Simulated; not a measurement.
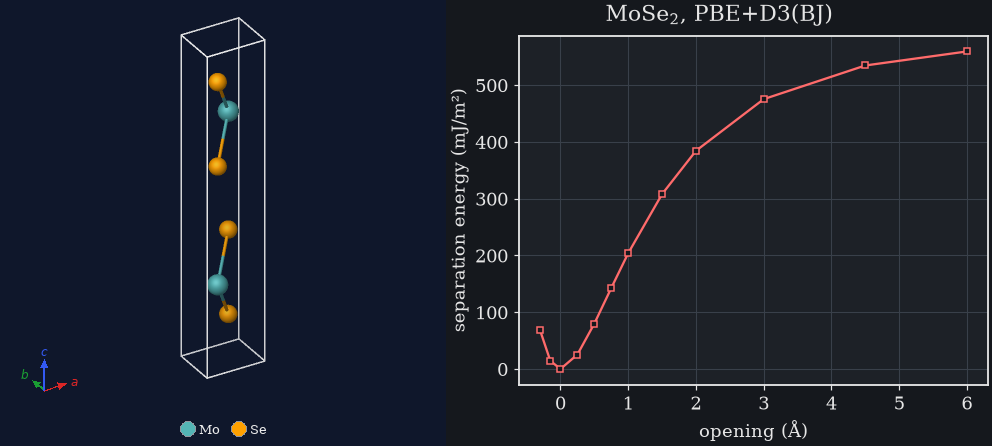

The plot gives the computed separation energy against opening for MoSe₂, space group P6_3/mmc (No. 194). The cell is drawn beside the plot.

Starting cell:
```
CELL_PARAMETERS angstrom
-3.27620 0.00000 0.00000
-1.63810 -2.83727 0.00000
0.00000 0.00000 12.73177
ATOMIC_POSITIONS crystal
Mo 0.33333 0.33333 0.25000
Mo 0.66667 0.66667 0.75000
Se 0.33333 0.33333 0.61848
Se 0.66667 0.66667 0.11848
Se 0.33333 0.33333 0.88152
Se 0.66667 0.66667 0.38152
```

Computed with an electronic-structure code: rigid opening of a crystal across a plane by lengthening cell vector c along the normal, one cut a cell, unrelaxed, by plane-wave density functional theory with PAW datasets, free energies less that of the undisturbed cell; scalar-relativistic. Level: PBE with D3(BJ), no spin polarisation.

wave cutoff 420 eV; k mesh 9×9×2; occupations Gaussian; smearing width 0.05 eV; k shift (0, 0, 0) (mesh steps); start relaxed; height of the cut 0 (fraction of cell vector c).

From this curve and the settings, what does the calculation give for the traction and gap on the k mesh at the same points?

The traction goes from −5.28 GPa at opening −0.30 Å to 0.11 GPa at 6.00 Å, not monotonically, with a high of 2.52 GPa at 0.75 Å. The gap on the k mesh stays open and runs from 0.654 eV at opening −0.30 Å to 1.184 eV at 6.00 Å.

```csv
opening (Å),traction (GPa),gap on the k mesh (eV)
-0.30,-5.28,0.654
-0.15,-2.07,0.773
0.00,-0.01,0.852
0.25,1.79,0.934
0.50,2.44,0.987
0.75,2.52,1.027
1.00,2.35,1.059
1.50,1.80,1.106
2.00,1.28,1.136
3.00,0.62,1.166
4.50,0.24,1.181
6.00,0.11,1.184
```

Note: odd k mesh can miss points on the zone edge.

Timing: 12 of the runs behind this (PBE+D3(BJ) single point; inputs of 6 atoms) took 2.1 to 4.2 s of wall time each (median 2.5 s), on 2 threads of Intel Xeon 6975P-C (Granite Rapids). Launch command: `dft run input.yaml --threads 2 --pin off --max-ram 5120MiB --backend cpu --events-out ev --progress --plain --runs-dir out`. The hosts were shared, so the times are rough. The program was a development build.
